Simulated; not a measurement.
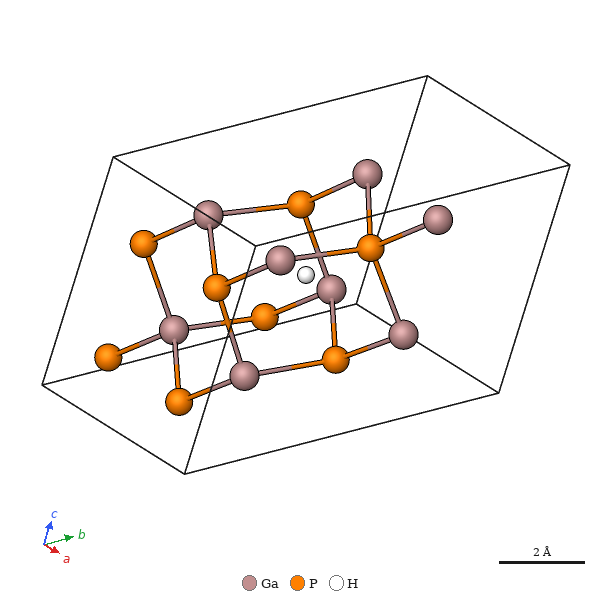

Drawn in the ball-and-stick manner and seen slightly off an axis. The frame is the supercell; atoms at its boundary are shown with their periodic copies. The host is GaP, in a cell of 16 sites, and the cell carries a charge of +1.

Name the defect and give its surroundings.

Answer. An interstitial hydrogen atom. It has no bonds drawn to it.

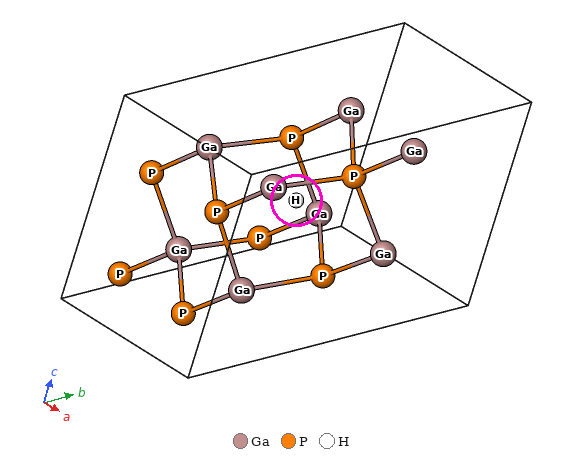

The same cell with a ring at the defect's site.

The atoms were relaxed in the host's cell with DFT PBE, scalar-relativistic, plane waves, PAW.

Timing: the PBE relaxation behind this took 9.9 s of wall time on 4 threads of Intel Xeon 6975P-C (Granite Rapids). Shared machine; development build.
